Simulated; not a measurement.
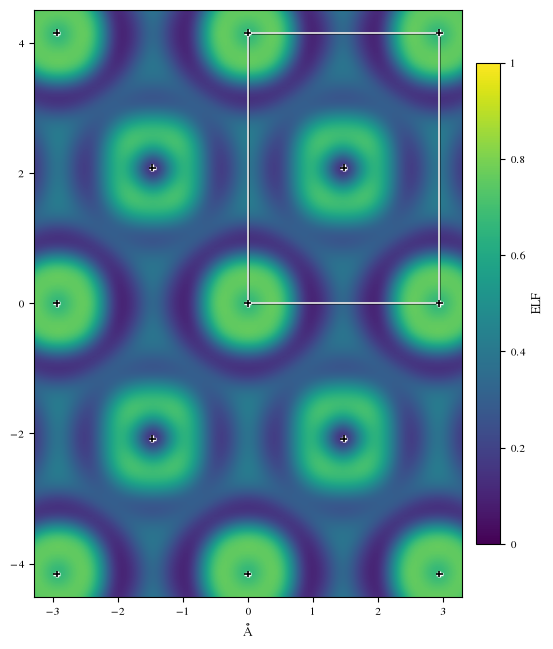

The ELF on a plane through atoms (crosses mark nuclei in the plane).

Level of theory: DFT PBEsol, scalar-relativistic, plane waves, PAW.

Candidates:
A. VRu, a = 2.94 Å, b = 2.94 Å, c = 2.94 Å, α = 90.00°, β = 90.00°, γ = 90.00°. Space group Pm-3m; changed on purpose from its base cell (volume × 0.97); computed pressure about 9 GPa in this cell; the program warned that a starting moment wasn't kept; spin-polarised, but the moments vanished.
B. TaGa3, a = 3.85 Å, b = 3.85 Å, c = 8.82 Å, α = 90.00°, β = 90.00°, γ = 90.00°. Space group I4/mmm; changed on purpose from its base cell (volume × 1.06, shape and atoms relaxed); computed pressure about −7 GPa in this cell.
C. SrCd, a = 3.96 Å, b = 3.96 Å, c = 3.96 Å, α = 90.00°, β = 90.00°, γ = 90.00°. Space group Pm-3m; changed on purpose from its base cell (volume × 0.98, shape and atoms relaxed).

Question: Which candidate gave the map?

Answer: Candidate A: VRu on the (110) plane of the conventional cell, which holds V and Ru. V–Ru (2.55 Å): the ELF is about 0.30 at the midpoint: no shared electron pair shows on this line.

Wall times: PBEsol single point (2 runs, 2 atoms), 5.2 to 27 s each; PBEsol fixed-volume relaxation (4 atoms), 1.7 min. They ran on one thread of Arm Neoverse V2. The times give a sense of scale, and aren't a controlled comparison. The hosts were shared with other jobs. The program was a development build.
